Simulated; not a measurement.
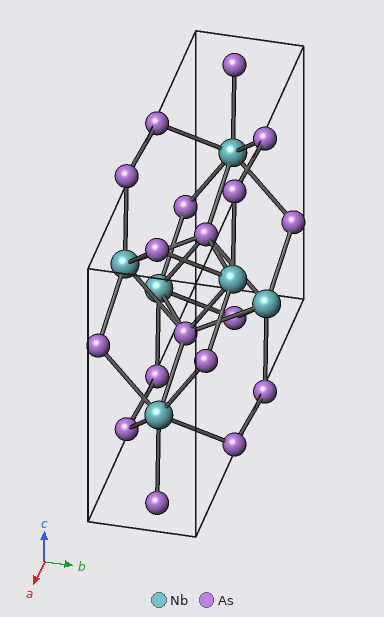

Figure: ball-and-stick view along [111]. One conventional unit cell is framed, with atoms on its boundary repeated.

Size of the cell: a = 9.435 Å, b = 3.411 Å, c = 7.868 Å, α = 90.00°, β = 119.41°, γ = 90.00°.

Pairs joined by sticks: As–As up to 2.76 Å, As–Nb up to 3.40 Å (cut-off distances).

Question: What is the chemical formula?

Answer: NbAs2. The cell holds 4 Nb, 8 As, counting shared atoms by their share.

Question: State the lattice type.

Answer: Base-centred monoclinic.

Question: What kind of network do the bonds form?

Answer: The bonds build a three-dimensional framework.

The model was built from a structure as deposited in the Crystallography Open Database. The picture shows the end point of a geometry optimisation with DFT PBE, scalar-relativistic, plane waves, PAW.

Cost: the PBE cell relaxation behind this (6 atoms in its input) took 13 min (wall time) on one thread of virtual AMD Turin (Zen 5), with a peak memory of 1.2 GiB. The host was shared, and the program was a development build.
